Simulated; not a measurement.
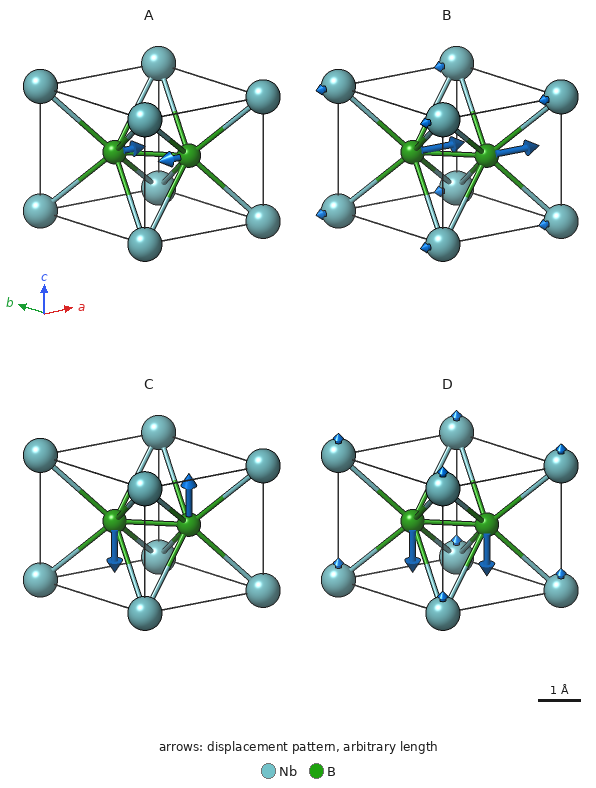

Four optical modes of solid NbB2 at the zone centre, in no order (one member of each degenerate set). The blue arrows are the displacements of the atoms (eigenvector over the root of the mass), of arbitrary overall length and sign. The picture is a ball-and-stick view of the cell of the calculation, seen from a free direction.

Theory: DFT PBE, scalar-relativistic, plane waves, PAW. (plane-wave cutoff 420 eV; k-point mesh 18 × 18 × 14; occupations fermi dirac; smearing width 0.15 eV; no spin polarisation)

The frequencies depend somewhat on the k-mesh and the smearing.

### Rank the modes by frequency, softest first.

B (412 cm⁻¹), D (470 cm⁻¹), C (543 cm⁻¹), A (786 cm⁻¹). B, E₁u: The B sublattice moves against the Nb sublattice, along a; the kinetic energy is shared as B 81 %, Nb 19 %. D, A₂u: The B sublattice moves against the Nb sublattice, along c; the kinetic energy is shared as B 81 %, Nb 19 %. C, B₁g: The Nb atoms stay at rest; all motion is along c; atoms of one kind move against one another, with no net shift of their sublattice. A, E₂g: The Nb atoms stay at rest; all motion is along a; atoms of one kind move against one another, with no net shift of their sublattice; it stretches short B–B bonds (1.79 Å). The crystal is metallic in this run.

The PBE phonon run behind this took 7.8 min of wall time on one thread of Intel Xeon 6975P-C (Granite Rapids), with a peak memory of 1.6 GiB. The command was `dft run input.yaml --threads 1 --pin off --max-ram 2560MiB --backend cpu --events-out ev --progress --plain --runs-dir out`. The host was shared, so the time is rough. The program was a development build.
